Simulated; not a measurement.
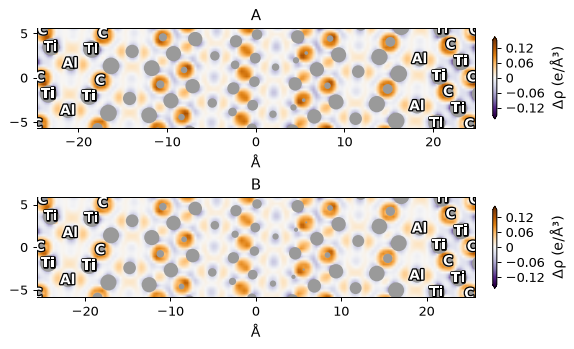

Ti$_{5}$Al$_{2}$C$_{3}$: deformation density on the (111) plane of the conventional cell at two volumes, with the same fractional coordinates and one colour scale. Grey discs cover the cores.

Space group R-3m. The cell comes from a database of computed structures, not from a measurement.

All numbers below come from DFT PBE, scalar-relativistic, plane waves, PAW.

How do the two volumes compare, and how does the bonding charge respond?

Answer. B is the larger cell: B has 112 % of the volume of A.
- From A to B, Al–Ti goes from 2.90 to 3.01 Å, and Δρ at its midpoint stays at +0.019 e/Å³.
- The pressure is 0 GPa in A and −15 GPa in B.
- Bader charges in A: Ti +1.35 to +1.65, Al −0.71 and C −1.97 to −1.86 e; in B: Ti +1.36 to +1.67, Al −0.71 and C −1.99 to −1.88 e.
- The rearranged charge is 0.20 e an atom in A and 0.20 e in B.
- The scaled cell isn't relaxed: forces reach 0.9 eV/Å.

Run times: 44 s (base cell) and 40 s (scaled cell), on 2 threads of AMD EPYC 9R45 96-Core Processor (Zen 5) (shared host).
